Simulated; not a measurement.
# EuAs2Pd2: what the fields show

The calculation's input:

```
crystal:
  lattice:
    - [4.34911583, 0.0, 0.0]
    - [-0.00991375, 4.34926258, 0.0]
    - [-2.16431621, -2.17194728, 5.1768606]
  atoms:
    - { symbol: As, position: [0.37600487, 0.87861034, 0.25776568] }
    - { symbol: As, position: [0.62399513, 0.12138966, 0.74223432] }
    - { symbol: Eu, position: [0.0, 0.5, 0.5], spin: 7.38 }
    - { symbol: Pd, position: [0.74625055, 0.75062443, 0.99914465] }
    - { symbol: Pd, position: [0.25374945, 0.24937557, 0.00085535] }
basis:
  ecutwfc: 420
kpoints:
  mp_grid: { grid: [8, 8, 6] }
hamiltonian:
  xc: pbe
scf:
  occupations: { method: gaussian, width: 0.05 }
  lower_state_search: "off"
output:
  forces: true
  stress: true
  eigenvalues: true
  populations: true
  hubbard: { sites: [{ species: Eu, l: f }] }
  write_density: true
  write_potential: true
  elf: true
  volumetric_format: npy
magnetization:
  spin_polarized: true
relax:
  adjacent_minimum: "off"
  f_tol: 0.005
  max_steps: 80
  cell: { stress_tol: 0.05 }
```

Command:

```sh
dft run input.yaml --threads 8 --pin off --max-ram 14336MiB --backend cpu --events-out ev --progress --plain --runs-dir out
```

Below, planes, directions and counts refer to the conventional cell (a = 6.15 Å, b = 6.16 Å, c = 10.40 Å, α = 90.04°, β = 90.00°, γ = 90.00°).

The fields are those of the run's last geometry, not of the input's.

Space group Fmmm; a cell that goes back to a database of computed crystals (as listed there, or changed since), not necessarily the ambient phase; no Hubbard U on the f states and no spin–orbit coupling; spin-polarised.

Computed with an electronic-structure code, DFT PBE, scalar-relativistic, plane waves, PAW.

Core electrons are frozen (PAW), and the valence fields are smoothed inside the atomic spheres.

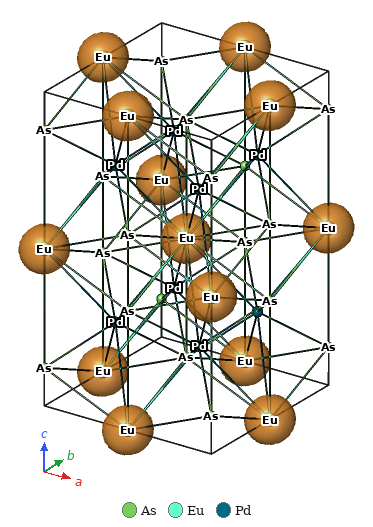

Figure 1. Isosurfaces of the magnetisation density (up minus down) at +0.6 (orange) and −0.6 e/Å³ (purple), seen at an oblique angle. Sticks mark near contacts.

> Which atoms carry the moments, and with what signs?

The largest spin moments sit on Eu: +6.7 μB (×4) in one cell of 20 atoms: parallel main moments, as the calculation's own cell holds one site of this kind. The cell of the calculation (5 atoms) carries 6.8 μB of net spin moment. Only one sign reaches the isovalue.

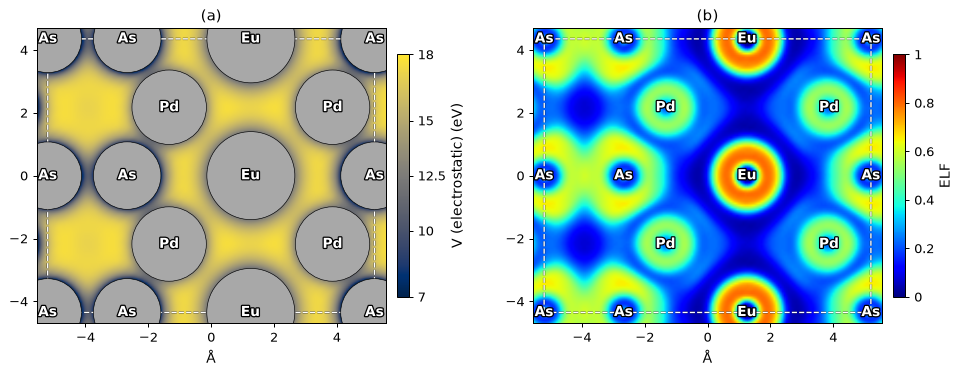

Figure 2. (a) electrostatic potential (local pseudopotential plus Hartree) felt by an electron; (b) ELF on the (110) plane of the conventional cell. Grey discs cover the atomic cores in the potential map.

> What does the map show?

- The section cuts through As, Eu and Pd sites.
- As–As (2.53 Å): the ELF reaches about 0.60 near the midpoint.
- As–Pd (2.55 Å): the ELF is about 0.30 at the midpoint.
- Eu–Pd (3.39 Å): the ELF is about 0.15 at the midpoint; no shared electron pair shows on this line.
- The features right at Eu and Pd lie inside the PAW spheres, where the map follows smoothed inner orbitals and isn't to be read closely.
- Outside the cores the potential energy rises away from the atoms and is highest about 1.9 Å from the nearest atoms; its zero is arbitrary.

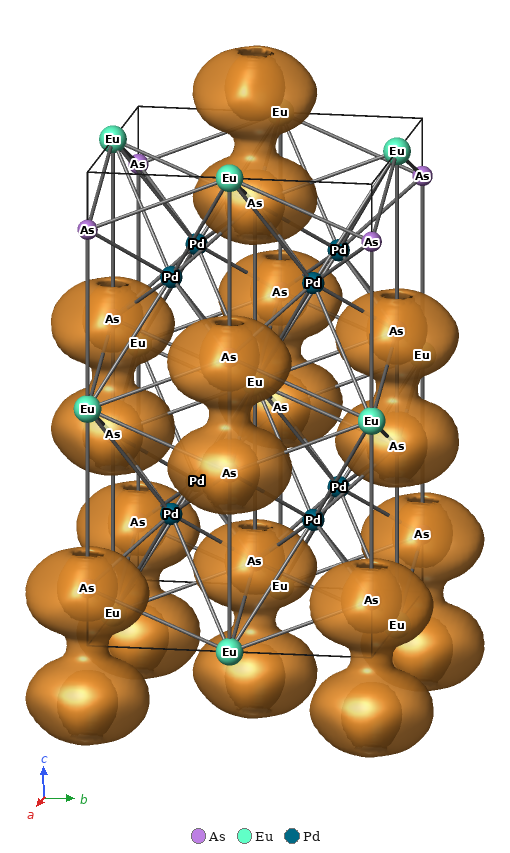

Figure 3. Isosurface of the electron localisation function at 0.55 (orange), seen slightly off an axis. Core shells and regions of very low density are left out. Sticks mark near contacts.

> Identify the bonds, lone pairs and shells in this picture.

The surface consists of four regions between bonded As–As atoms, counted in one cell of 20 atoms. Any copies at cell faces, edges or corners count once.

> Does the calculation give a band gap?

It is metallic or semimetallic at this level of theory: no gap opens.

The PBE cell relaxation behind this (5 atoms in its input) needed 3.7 min on 8 threads of Arm Neoverse N1, with a peak memory of 1.6 GiB. The host was shared, so the time is rough. The program was a development build.
